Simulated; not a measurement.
# CdHgTe2: from the listed structure to its properties, part 2 of 3

The task, for CdHgTe2: relax cell and atoms, compute bands, density of states and charges and compare with the cell as listed.

DFT PBEsol, scalar-relativistic, plane waves, PAW. The steps go on from the part before.

**3. Full relaxation**

File input.yaml:

```yaml
crystal:
  lattice:
    - [2.3236307016, 1.341548811, 7.5833531998]
    - [-2.3236307016, 1.341548811, 7.5833531998]
    - [0.0, -2.6830976221, 7.5833531998]
  atoms:
    - { symbol: Cd, position: [0.99982653, 0.99982653, 0.99982653] }
    - { symbol: Hg, position: [0.50000908, 0.50000908, 0.50000908] }
    - { symbol: Te, position: [0.12481884, 0.12481884, 0.12481884] }
    - { symbol: Te, position: [0.62534555, 0.62534555, 0.62534555] }
basis:
  ecutwfc: 420
kpoints:
  mp_grid: { grid: [12, 12, 12] }
hamiltonian:
  xc: pbesol
scf:
  occupations: { method: gaussian, width: 0.1 }
output:
  forces: true
  stress: true
  eigenvalues: true
  write_density: true
  write_potential: true
  elf: true
  volumetric_format: npy
relax:
  adjacent_minimum: "off"
  f_tol: 0.005
  max_steps: 80
  cell: { stress_tol: 0.05 }
```

The run is started by

```sh
$ dft run input.yaml --threads 1 --pin off --max-ram 2560MiB --backend cpu --events-out ev --progress --plain --runs-dir out
```

Log:

```text
Warning: RAYON_NUM_THREADS=1 ignored (pool sized by the plan → 1); use --threads N
basis.fft_grid_basis auto: the FFT boxes are laid along the combinations [[1, -1, 0], [0, 1, 0], [0, -1, 1]] of the cell's own vectors, 4.647, 8.044 and 4.647 Å long. The dense box has 32×54×32 points. Along the cell's own vectors, as sized, it would have 54×54×54, 2.85 times as many. Of the 6 symmetry operations that the crystal satisfies within crystal.symmetry.tolerance (time reversal apart; of a slab, those that keep its plane) the dense box along the cell's own vectors carries 6, and the one as laid loses 4 of those. basis.fft_grid_basis: typed keeps the cell's own vectors: state it where this run's energies or levels are differenced outside the engine with another run's, or held beside a run that keeps those vectors. Those combinations have planes normal to reciprocal vector 3, as the cell's own vectors have. Each planar average written beside output.write_density, output.write_potential has a row for each plane of the box: 32. The volumetric files lie along those combinations, not along the cell's own vectors: a cube or XSF file states them, and fields.json those of NumPy files.
Engine: dft, x86_64-unknown-linux-gnu
Pseudopotentials: kind: paw
Pseudopotential: Cd, paw, valence charge 20, recommended cutoff 420 eV (normal), Cd.paw
Pseudopotential: Hg, paw, valence charge 20, recommended cutoff 420 eV (normal), Hg.paw
Pseudopotential: Te, paw, valence charge 16, recommended cutoff 420 eV (normal), Te.paw
Functional definition: PBEsol
  exchange = pbesol_x
  correlation = pbesol_c
Crystal: 4 atoms, lattice volume = 141.836 Å³
Basis set: ecut = 420 eV, 2791 PW (Γ), FFT grids on a1−a2, a2, −a2+a3, exchange–correlation on 64×108×64 points (8 copies of the dense FFT grid, shifted against one another)
Bands: 44, of which v1, the nominal top of the filled ones, is band 36 counted from 1 (35 counted from 0)
Symmetry: 6 space group operations
Space group: R3m (ITA 160), of the structure as read, at distance tolerance 5.2e-5 Å
k-points: 189 of 1728 (time reversal used)
Non-local potential: Cd, projectors of the file, l = 0: 3, l = 1: 2, l = 2: 2, l = 3: 1
Non-local potential: Hg, projectors of the file, l = 0: 3, l = 1: 2, l = 2: 2, l = 3: 1
Non-local potential: Te, projectors of the file, l = 0: 2, l = 1: 2, l = 2: 2, l = 3: 2
PAW form: soft (Blöchl's): semilocal exchange-correlation on the pseudo side does not see the compensation charge
PAW frozen core: Cd, regenerated for the run's functional, and the local potential with it (the file was generated under x = pbe(κ = 0.804, μ = 0.2195149727645171), c = pbe(β = 0.06672455060314922))
PAW frozen core: Hg, regenerated for the run's functional, and the local potential with it (the file was generated under x = pbe(κ = 0.804, μ = 0.2195149727645171), c = pbe(β = 0.06672455060314922))
PAW frozen core: Te, regenerated for the run's functional, and the local potential with it (the file was generated under x = pbe(κ = 0.804, μ = 0.2195149727645171), c = pbe(β = 0.06672455060314922))
PAW one-centre angular grid: Cd, 590 points (default); XC on 64 Gauss nodes
PAW one-centre angular grid: Hg, 590 points (default); XC on 64 Gauss nodes
PAW one-centre angular grid: Te, 590 points (default); XC on 64 Gauss nodes
Initial density: superposition of atomic densities (neutral atoms: chi_scale 0, normalization atom), corrected by the library's trained network
Initial wavefunctions: pseudopotential atomic-orbital guess
Functional: x = pbesol(κ = 0.804, μ = 0.12345679012345678), c = pbesol(β = 0.046)
SCF iter   1: F=—  HF=-35656.134658 eV  |F-HF|=—  |Δ(HF+E_count)|=         —  Δρ=3.14e-3  dr2=1.95e-2  ethr=1.77e-3  ⟨swp⟩=7.9  Hψ=34472  notcnv=0  defer=21
preconditioner: auto → Resta (q_TF=auto, 2.437 Å⁻¹)  ε∞=4.1  [insulator: Δε(μ)=0.235 eV  Ē_g=10.709 eV  σ=0.100 eV  W_gap=0.87  n_scr=28 (ndim 8)  ℏωp=18.7 eV  f_vac=0.200  D(μ)=0.04/eV (n_scr^D=0)  ε∞_Penn≈4.1]
SCF iter   2: F=—  HF=-35656.129876 eV  |F-HF|=—  |Δ(HF+E_count)|=   4.78e-3  Δρ=1.49e-3  dr2=5.68e-3  ethr=2.71e-5  ⟨swp⟩=2.0  Hψ=13198  notcnv=0  defer=31
SCF iter   3: F=—  HF=-35656.129258 eV  |F-HF|=—  |Δ(HF+E_count)|=   6.18e-4  Δρ=3.51e-4  dr2=3.01e-4  ethr=7.89e-6  ⟨swp⟩=2.0  Hψ=11240  notcnv=0  defer=31
SCF iter   4: F=—  HF=-35656.129436 eV  |F-HF|=—  |Δ(HF+E_count)|=   1.77e-4  Δρ=1.81e-4  dr2=8.74e-5  ethr=4.19e-7  ⟨swp⟩=2.0  Hψ=13141  notcnv=0  defer=31
SCF iter   5: F=—  HF=-35656.129552 eV  |F-HF|=—  |Δ(HF+E_count)|=   1.16e-4  Δρ=7.65e-5  dr2=1.28e-5  ethr=1.21e-7  ⟨swp⟩=2.0  Hψ=11240  notcnv=0  defer=31
SCF iter   6: F=—  HF=-35656.129571 eV  |F-HF|=—  |Δ(HF+E_count)|=   1.91e-5  Δρ=2.38e-5  dr2=9.22e-7  ethr=1.78e-8  ⟨swp⟩=2.0  Hψ=11273  notcnv=0  defer=31
SCF iter   7: F=-35656.129572 eV  HF=-35656.129572 eV  |F-HF|=4.13e-8  |Δ(HF+E_count)|=   1.24e-6  Δρ=5.54e-6  dr2=6.50e-8  ethr=1.39e-10  ⟨swp⟩=12.9  Hψ=65236  notcnv=0
SCF 1 converged in 7 iterations: F = -35656.129572 eV  dr2 = 6.50e-8
relax step   1: F+E_penalty+E_count = -35656.12957232 eV  Δ(F+E_penalty+E_count) = +0.000e0 eV  max|allowed force component| = 1.163e-2 eV/Å  Δτ_max = 0.0000 Å  P = -1.251 GPa  Ω = 141.836 Å³  (7 SCF iters, dr2 threshold 1.00e-7 eV, accepted)
Crystal: 4 atoms, lattice volume = 134.905 Å³
Basis set: ecut = 420 eV, 2671 PW (Γ), FFT grids on a1−a2, a2, −a2+a3, exchange–correlation on 64×108×64 points (8 copies of the dense FFT grid, shifted against one another)
Initial density: handed on by an earlier stage of this run
Initial wavefunctions: those handed on with the density
iter 1 solved again at ethr=1.25e-5 eV; its pass at ethr=3.10e-3 eV (dr2=8.99e-3 eV) is discarded
SCF iter   1: F=—  HF=-35656.146148 eV  |F-HF|=—  |Δ(HF+E_count)|=         —  Δρ=1.64e-3  dr2=9.74e-3  ethr=1.25e-5  ⟨swp⟩=2.0  Hψ=40983  notcnv=0
preconditioner: auto → Resta (q_TF=auto, 2.457 Å⁻¹)  ε∞=4.1  [insulator: Δε(μ)=0.300 eV  Ē_g=10.931 eV  σ=0.100 eV  W_gap=0.87  n_scr=28 (ndim 8)  ℏωp=19.2 eV  f_vac=0.174  D(μ)=0.03/eV (n_scr^D=0)  ε∞_Penn≈4.1]
SCF iter   2: F=—  HF=-35656.143878 eV  |F-HF|=—  |Δ(HF+E_count)|=   2.27e-3  Δρ=6.42e-4  dr2=1.34e-3  ethr=1.25e-5  ⟨swp⟩=2.0  Hψ=10320  notcnv=0
SCF iter   3: F=—  HF=-35656.143553 eV  |F-HF|=—  |Δ(HF+E_count)|=   3.25e-4  Δρ=2.32e-4  dr2=1.50e-4  ethr=1.86e-6  ⟨swp⟩=2.0  Hψ=9056  notcnv=0
SCF iter   4: F=—  HF=-35656.143577 eV  |F-HF|=—  |Δ(HF+E_count)|=   2.33e-5  Δρ=6.33e-5  dr2=1.06e-5  ethr=2.09e-7  ⟨swp⟩=2.0  Hψ=11588  notcnv=0
SCF iter   5: F=—  HF=-35656.143582 eV  |F-HF|=—  |Δ(HF+E_count)|=   4.93e-6  Δρ=2.93e-5  dr2=1.57e-6  ethr=1.47e-8  ⟨swp⟩=2.1  Hψ=11849  notcnv=0
SCF iter   6: F=-35656.143583 eV  HF=-35656.143583 eV  |F-HF|=1.43e-7  |Δ(HF+E_count)|=   9.60e-7  Δρ=9.46e-6  dr2=1.41e-7  ethr=5.56e-10  ⟨swp⟩=12.4  Hψ=63596  notcnv=0
SCF 2 converged in 6 iterations: F = -35656.143583 eV  dr2 = 1.41e-7
relax step   2: F+E_penalty+E_count = -35656.14358270 eV  Δ(F+E_penalty+E_count) = -1.401e-2 eV  max|allowed force component| = 2.606e-2 eV/Å  Δτ_max = 0.0038 Å  P = +0.762 GPa  Ω = 134.905 Å³  energy of the carried Pulay correction = +1.243e-3 eV  (6 SCF iters, dr2 threshold 4.00e-7 eV, accepted)
Crystal: 4 atoms, lattice volume = 137.440 Å³
Basis set: ecut = 420 eV, 2713 PW (Γ), FFT grids on a1−a2, a2, −a2+a3, exchange–correlation on 64×108×64 points (8 copies of the dense FFT grid, shifted against one another)
iter 1 solved again at ethr=2.03e-6 eV; its pass at ethr=3.10e-3 eV (dr2=1.46e-3 eV) is discarded
SCF iter   1: F=—  HF=-35656.149139 eV  |F-HF|=—  |Δ(HF+E_count)|=         —  Δρ=6.47e-4  dr2=1.62e-3  ethr=2.03e-6  ⟨swp⟩=2.0  Hψ=38737  notcnv=0
preconditioner: auto → Resta (q_TF=auto, 2.450 Å⁻¹)  ε∞=4.1  [insulator: Δε(μ)=0.277 eV  Ē_g=10.870 eV  σ=0.100 eV  W_gap=0.88  n_scr=28 (ndim 8)  ℏωp=19.0 eV  f_vac=0.184  D(μ)=0.04/eV (n_scr^D=0)  ε∞_Penn≈4.1]
SCF iter   2: F=—  HF=-35656.148759 eV  |F-HF|=—  |Δ(HF+E_count)|=   3.80e-4  Δρ=2.49e-4  dr2=2.19e-4  ethr=2.03e-6  ⟨swp⟩=2.0  Hψ=10340  notcnv=0
SCF iter   3: F=—  HF=-35656.148712 eV  |F-HF|=—  |Δ(HF+E_count)|=   4.73e-5  Δρ=9.13e-5  dr2=2.43e-5  ethr=3.05e-7  ⟨swp⟩=2.0  Hψ=9299  notcnv=0
SCF iter   4: F=—  HF=-35656.148709 eV  |F-HF|=—  |Δ(HF+E_count)|=   2.49e-6  Δρ=2.40e-5  dr2=1.61e-6  ethr=3.38e-8  ⟨swp⟩=2.0  Hψ=11420  notcnv=0
SCF iter   5: F=-35656.148710 eV  HF=-35656.148710 eV  |F-HF|=8.19e-8  |Δ(HF+E_count)|=   7.59e-7  Δρ=1.17e-5  dr2=2.24e-7  ethr=5.56e-10  ⟨swp⟩=12.2  Hψ=61412  notcnv=0
SCF 3 converged in 5 iterations: F = -35656.148710 eV  dr2 = 2.24e-7
relax step   3: F+E_penalty+E_count = -35656.14870995 eV  Δ(F+E_penalty+E_count) = -5.127e-3 eV  max|allowed force component| = 8.231e-3 eV/Å  Δτ_max = 0.0036 Å  P = -0.048 GPa  Ω = 137.440 Å³  energy of the carried Pulay correction = +7.810e-4 eV  (5 SCF iters, dr2 threshold 4.00e-7 eV, accepted)
Crystal: 4 atoms, lattice volume = 137.288 Å³
iter 1 solved again at ethr=1.65e-8 eV; its pass at ethr=3.10e-3 eV (dr2=1.19e-5 eV) is discarded
SCF iter   1: F=—  HF=-35656.148755 eV  |F-HF|=—  |Δ(HF+E_count)|=         —  Δρ=5.89e-5  dr2=1.29e-5  ethr=1.65e-8  ⟨swp⟩=3.0  Hψ=37724  notcnv=0
preconditioner: auto → Resta (q_TF=auto, 2.450 Å⁻¹)  ε∞=4.1  [insulator: Δε(μ)=0.279 eV  Ē_g=10.868 eV  σ=0.100 eV  W_gap=0.88  n_scr=28 (ndim 8)  ℏωp=19.0 eV  f_vac=0.182  D(μ)=0.04/eV (n_scr^D=0)  ε∞_Penn≈4.1]
SCF iter   2: F=—  HF=-35656.148760 eV  |F-HF|=—  |Δ(HF+E_count)|=   4.96e-6  Δρ=2.57e-5  dr2=2.09e-6  ethr=1.65e-8  ⟨swp⟩=2.0  Hψ=10292  notcnv=0
SCF iter   3: F=—  HF=-35656.148769 eV  |F-HF|=—  |Δ(HF+E_count)|=   9.70e-6  Δρ=8.20e-6  dr2=1.67e-7  ethr=2.90e-9  ⟨swp⟩=2.0  Hψ=9771  notcnv=0
SCF iter   4: F=—  HF=-35656.148769 eV  |F-HF|=—  |Δ(HF+E_count)|=   3.79e-8  Δρ=2.05e-6  dr2=8.82e-9  ethr=2.31e-10  ⟨swp⟩=2.0  Hψ=11595  notcnv=0
SCF iter   5: F=-35656.148769 eV  HF=-35656.148769 eV  |F-HF|=1.09e-10  |Δ(HF+E_count)|=  9.46e-11  Δρ=6.18e-7  dr2=7.70e-10  ethr=9.28e-12  ⟨swp⟩=8.9  Hψ=46318  notcnv=0
SCF 4 converged in 5 iterations: F = -35656.148769 eV  dr2 = 7.70e-10
relax step   4: F+E_penalty+E_count = -35656.14876931 eV  Δ(F+E_penalty+E_count) = -5.936e-5 eV  max|allowed force component| = 8.719e-4 eV/Å  Δτ_max = 0.0013 Å  P = -0.002 GPa  Ω = 137.288 Å³  energy of the carried Pulay correction = +8.084e-4 eV  (5 SCF iters, dr2 threshold 6.68e-9 eV, accepted)
Initial wavefunctions: pseudopotential atomic-orbital guess (no wavefunctions were taken with the density)
iter 1 solved again at ethr=4.59e-7 eV; its pass at ethr=3.10e-3 eV (dr2=3.30e-4 eV) is discarded
SCF iter   1: F=—  HF=-35656.147904 eV  |F-HF|=—  |Δ(HF+E_count)|=         —  Δρ=5.27e-5  dr2=6.38e-7  ethr=4.59e-7  ⟨swp⟩=3.3  Hψ=54722  notcnv=0
preconditioner: auto → Resta (q_TF=auto, 2.450 Å⁻¹)  ε∞=4.1  [insulator: Δε(μ)=0.279 eV  Ē_g=10.869 eV  σ=0.100 eV  W_gap=0.88  n_scr=28 (ndim 8)  ℏωp=19.0 eV  f_vac=0.182  D(μ)=0.04/eV (n_scr^D=0)  ε∞_Penn≈4.1]
SCF iter   2: F=—  HF=-35656.147921 eV  |F-HF|=—  |Δ(HF+E_count)|=   1.61e-5  Δρ=2.53e-5  dr2=1.49e-7  ethr=8.86e-10  ⟨swp⟩=2.5  Hψ=15137  notcnv=0
SCF iter   3: F=—  HF=-35656.147921 eV  |F-HF|=—  |Δ(HF+E_count)|=   1.21e-7  Δρ=5.28e-6  dr2=7.43e-9  ethr=2.07e-10  ⟨swp⟩=2.0  Hψ=14376  notcnv=0
SCF iter   4: F=—  HF=-35656.147921 eV  |F-HF|=—  |Δ(HF+E_count)|=   5.14e-9  Δρ=6.26e-7  dr2=2.33e-10  ethr=1.03e-11  ⟨swp⟩=2.0  Hψ=14743  notcnv=0
SCF iter   5: F=-35656.147921 eV  HF=-35656.147921 eV  |F-HF|=0.00e0  |Δ(HF+E_count)|=  8.00e-11  Δρ=1.62e-7  dr2=2.85e-11  ethr=1.00e-12  ⟨swp⟩=8.5  Hψ=41779  notcnv=0
SCF 5 converged in 5 iterations: F = -35656.147921 eV  dr2 = 2.85e-11
relax step   5: F+E_penalty+E_count = -35656.14792065 eV  Δ(F+E_penalty+E_count) = +8.487e-4 eV  max|allowed force component| = 8.660e-4 eV/Å  Δτ_max = 0.0000 Å  P = +0.000 GPa  Ω = 137.288 Å³  stress off target by 6.85e-4 GPa  SCF on the basis re-selected at this cell (its energy is not comparable with the rows above)  (5 SCF iters)
basis re-selected at this cell: Δ(F+E_penalty+E_count) = +8.487e-4 eV, ΔP = +0.002 GPa vs the last step (what re-selecting the basis moved, of the pressure what is left beyond the Pulay correction that the steps carried, after the strain that the cell walked since its last selection, with what the two solves' SCF thresholds leave and, on support functions, any second-order correction that the steps lacked; it is no measure of the basis error at this ecutwfc). This SCF's stress stands 6.85e-4 GPa from its target on what of the cell is left free (relax.cell.stress_tol is 5.00e-2 GPa) and its largest allowed force component is 8.66e-4 eV/Å (relax.f_tol is 5.00e-3 eV/Å): within both
SCF converged after 5 iterations
Free energy (F): -35656.147921 eV
Harris-Foulkes:  -35656.147921 eV  (|F-HF|=0.00e0)
Internal energy: -35656.147743 eV  (E = F + TS)
E sigma→0 (E₀):  -35656.147832 eV
Entropy (-TS):   -0.000178 eV (-0.044 meV/atom)
Fermi energy:    7.863330 eV
--- Per-component energies (eV) ---
  E_band       = -1580.467343
  E_kinetic    = 1469.856964
  E_local      = -10285.736882  (includes V_loc(G=0)·N_el)
  E_nonlocal   = -502.814034
  E_hartree    = 5086.142443
  E_xc         = -640.423441
  E_vxc        = -690.171259  (∫ρ·V_xc dr)
  E_paw        = -22984.154998  (= ΣΔE_a)
  E_vpaw       = -1743.887552  (= ΣTr[D̂ρ^β])
  E_aug_tail   = 0.000559  (compensation charges beyond the density's cutoff)
  E_ewald      = -7800.438595
  E_core_change = 1.420241  (= ΣΔE_core)
  E_smearing   = -0.000178  (= −TS)
  E_closure    = 0.000000  (closes the sum)
  Σ components = -35656.147921   (vs F -35656.147921, Δ=0.00e0)
--- Forces (eV/Å), atoms counted from 1 ---
  atom   1  Cd     0.00000000     0.00000000    -0.00033189
  atom   2  Hg     0.00000000    -0.00000000     0.00086596
  atom   3  Te     0.00000000     0.00000000    -0.00065484
  atom   4  Te     0.00000000    -0.00000000     0.00012082
  max |Σ_I F_I| component: 4.85e-8 eV/Å
--- Stress (GPa, compression-positive) ---
        0.000036       0.000000       0.000000
        0.000000       0.000036      -0.000000
        0.000000      -0.000000       0.000685
  P = ⅓ Tr σ = 0.0003 GPa (0.003 kbar)
--- Band table (eV; the first three rows and the last of 189) ---
  k-point 0: bands = ["-106.9015", "-94.4113", "-55.5050", "-55.5030", "-55.5030", "-55.3026", "-55.3026", "-55.2996", "-28.6154", "-28.6154", "-28.5915", "-28.5915", "-28.5909", "-28.4913", "-28.4808", "-28.4808", "-28.4645", "-28.4645", "-3.7924", "-3.2830", "-0.6338", "-0.6338", "-0.4418", "-0.4124", "-0.4124", "0.8126", "0.8126", "1.2187", "1.2414", "1.2414", "2.8336", "6.8632", "6.8632", "7.5504", "7.7671", "7.7786", "7.7786", "9.0572", "12.1550", "12.1550", "12.1721", "12.8356", "12.8356", "14.5171"]
  k-point 1: bands = ["-106.9015", "-94.4113", "-55.5050", "-55.5030", "-55.5030", "-55.3026", "-55.3026", "-55.2996", "-28.6155", "-28.6154", "-28.5915", "-28.5915", "-28.5908", "-28.4913", "-28.4808", "-28.4808", "-28.4645", "-28.4645", "-3.7637", "-3.2711", "-0.6277", "-0.6242", "-0.4395", "-0.4121", "-0.4091", "0.8201", "0.8239", "1.2065", "1.2412", "1.2539", "2.8713", "6.4837", "6.7952", "6.8005", "7.6595", "7.6738", "8.4782", "9.4348", "11.9610", "12.3145", "12.3185", "12.6175", "12.9907", "14.6718"]
  k-point 2: bands = ["-106.9015", "-94.4113", "-55.5050", "-55.5031", "-55.5030", "-55.3027", "-55.3026", "-55.2996", "-28.6155", "-28.6153", "-28.5915", "-28.5915", "-28.5908", "-28.4912", "-28.4808", "-28.4807", "-28.4645", "-28.4644", "-3.6827", "-3.2399", "-0.6111", "-0.5963", "-0.4390", "-0.4108", "-0.3916", "0.8459", "0.8544", "1.1883", "1.2419", "1.2773", "2.9626", "5.7998", "5.9219", "6.6409", "7.3630", "7.4075", "9.1550", "10.0801", "11.6597", "12.3756", "12.7086", "12.7346", "13.4130", "14.4966"]
  k-point 188: bands = ["-106.9015", "-94.4113", "-55.5050", "-55.5030", "-55.5030", "-55.3026", "-55.3026", "-55.2996", "-28.6154", "-28.6154", "-28.5915", "-28.5915", "-28.5909", "-28.4913", "-28.4808", "-28.4808", "-28.4645", "-28.4645", "-3.6357", "-3.4497", "-0.6323", "-0.6323", "-0.4982", "-0.4109", "-0.4109", "0.8075", "0.8075", "0.9439", "1.2400", "1.2400", "4.3291", "5.1020", "7.1209", "7.1209", "7.4301", "7.4301", "8.7629", "9.4304", "12.6684", "12.6684", "12.6693", "12.8098", "12.8098", "12.9094"]
--- Relaxed structure (4 steps of the walk, 4 accepted, 1 SCFs on fresh bases) ---
  F+E_penalty+E_count = -35656.14792065 eV   max|allowed force component| = 8.660e-4 eV/Å   (the final SCF, on the basis selected at the relaxed cell)
  cell:  # Å, volume = 137.2881 Å³
    - [2.299508345723136, 1.327621762390571, 7.495012979187449]
    - [-2.299508345723136, 1.327621762390571, 7.495012979187449]
    - [-2.1083034773014823e-33, -2.6552435248305604, 7.495012979178696]
  atoms:
    - { symbol: Cd, position: [0.9997407484873329, 0.9997407484873329, 0.999740748487333] }
    - { symbol: Hg, position: [0.4999603137709322, 0.4999603137709322, 0.49996031377093214] }
    - { symbol: Te, position: [0.12488522591842716, 0.12488522591842716, 0.12488522591842716] }
    - { symbol: Te, position: [0.6254137118233081, 0.6254137118233081, 0.6254137118233081] }
```

Wall time 4.8 min (1 thread of Intel Xeon 6975P-C (Granite Rapids), shared host); peak memory 1.1 GiB.

Step by step:

```
step  energy from step 1 (eV/cell)  largest force component (eV/Å)  pressure (GPa)  volume (Å³)
   1                        0.0000                          0.0116           -1.25       141.84
   2                       -0.0140                          0.0261            0.76       134.90
   3                       -0.0191                          0.0082           -0.05       137.44
   4                       -0.0192                          0.0009            0.00       137.29
   5                       -0.0183                          0.0009            0.00       137.29
```

Step 1 is the start. Step 5 repeats the geometry before it on a plane-wave basis chosen anew for that cell, so its energy need not be comparable with the rows above.

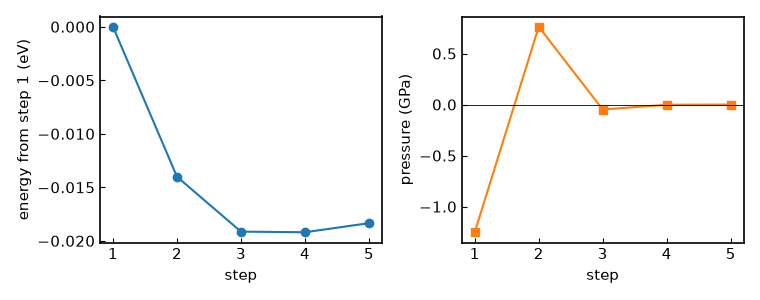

Energy and pressure along the relaxation.

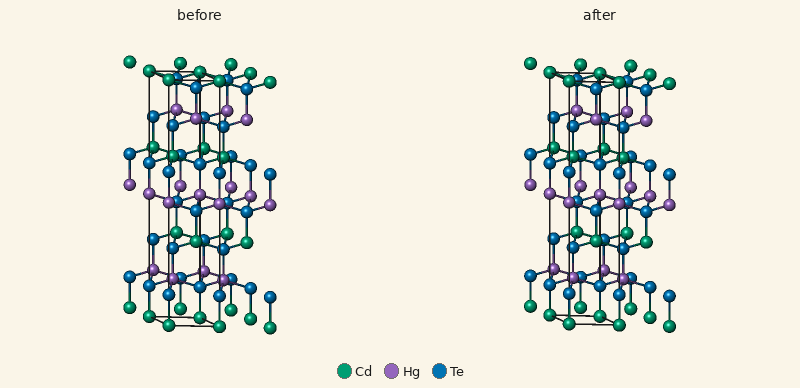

The structure before (left) and after (right) the relaxation, drawn at the same scale.

Lengths and angles in the start's conventional setting:

|  | before | after | change |
| --- | --- | --- | --- |
| a (Å) | 4.647 | 4.599 | -1.0 % |
| b (Å) | 4.647 | 4.599 | -1.0 % |
| c (Å) | 22.750 | 22.485 | -1.2 % |
| volume (Å³/atom) | 35.46 | 34.32 | -3.2 % |
| shortest distance (Å) | 2.842 | 2.811 | -1.1 % |
| space group (0.01 Å) | R3m | R3m | same |

Forces and stress were held to the start's 6 operations: a distortion of lower symmetry was not tested.

Axes a, b and c in the maps are those of this run's conventional cell (a, b, c = 4.599, 4.599, 22.485 Å).

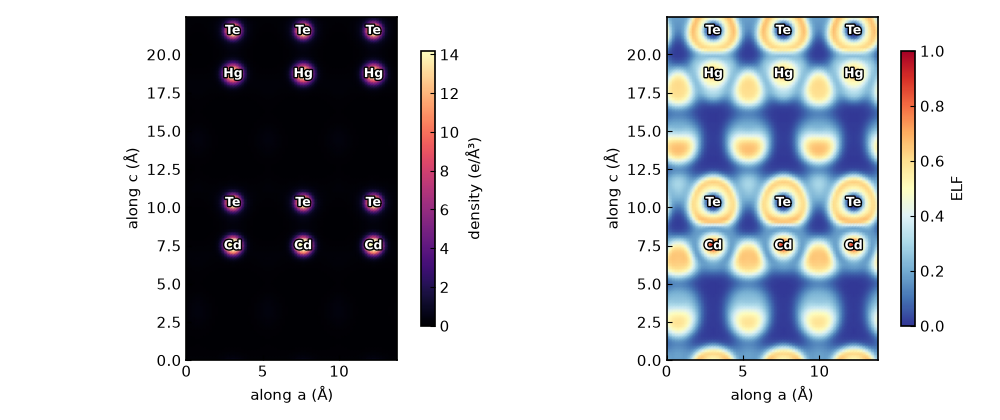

Density (left) and ELF (right) in a lattice plane of the grid's cell (edges 4.60 and 22.49 Å, at 0.333 of the third edge), which holds Cd and Hg and Te. Only atoms in the plane are labelled; the density scale stops at 14.19 e/Å³. Both are smooth fields of the valence electrons: close to the nuclei they are not physical.

The highest ELF values outside the cores: 0.67 beside Te, off the lines to its neighbours, 1.3 Å from Te; 0.67 on the Te–Cd line, 1.3 Å from Te.

(Part 2 of 3 ends here.)
